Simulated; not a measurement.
```xyz
6
Lattice="1.5211 2.8969 0.0000 0.0000 0.0000 -13.7008 -3.4964 0.2622 0.0000" Properties=species:S:1:pos:R:3 pbc="T T T"
Te   -0.1514    2.0187   -5.2428
Te   -1.8239    1.1404  -12.0932
Te   -0.1514    2.0187   -1.6077
Te   -1.8239    1.1404   -8.4581
Mo   -0.1514    2.0187  -10.2756
Mo   -1.8239    1.1404   -3.4252
```

Space group P2₁/m; changed on purpose from its base cell (strain -0.1500 x Voigt [0, 0, 0, 0, 0, 1], atoms carried along); not relaxed (largest force 1.1 eV/Å); computed without spin polarisation.

These are results of an electronic-structure code, DFT PBE+D3(BJ), scalar-relativistic, plane waves, PAW, not measurements.

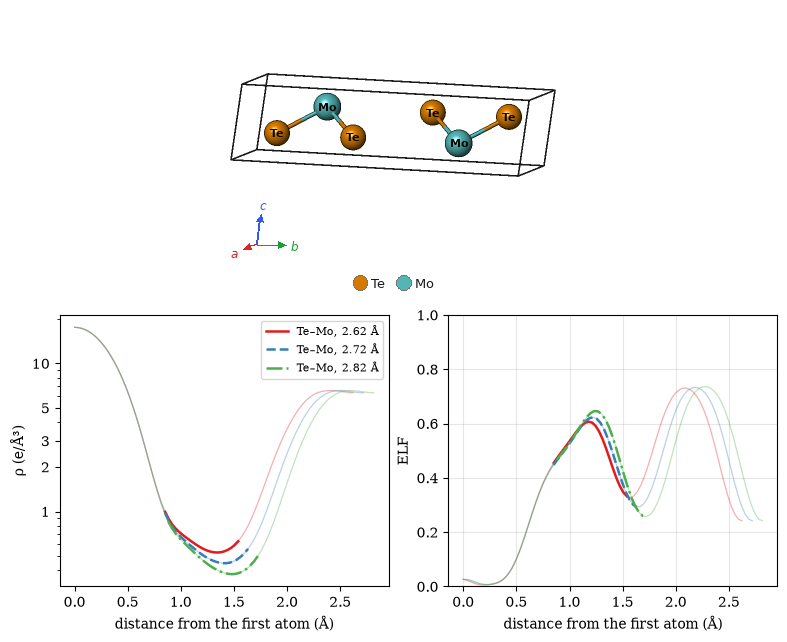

Te2Mo. Valence charge density (pseudo) and ELF along straight lines between neighbouring atoms. Thin, pale parts lie inside the atomic spheres. The structure is drawn too.

The density is the valence pseudo-density of a PAW calculation; it isn't the true density close to the nuclei.

Q: What can be read from the curves?

A: Te–Mo (2.62 Å): ρ at the midpoint is about 0.53 e/Å³; the ELF is about 0.55 at the midpoint.
Te–Mo (2.72 Å): ρ is about 0.45 e/Å³ halfway; the ELF is about 0.55 at the midpoint.
Te–Mo (2.82 Å): the density is about 0.38 e/Å³ at the midpoint; the ELF peaks at about 0.65 in the valence shell of Te, 1.2 Å from its nucleus, and is about 0.55 at the midpoint.

Run time: the PBE+D3(BJ) single point behind this (6 atoms in its input) took 73 s of wall time on one thread of Intel Xeon Platinum 8259CL (Skylake/Cascade Lake), with a peak memory of 0.98 GiB. Command: `dft run input.yaml --threads 1 --pin off --max-ram 2560MiB --backend cpu --events-out ev --progress --plain --runs-dir out`. The host was shared, so the time is rough. The program was a development build.
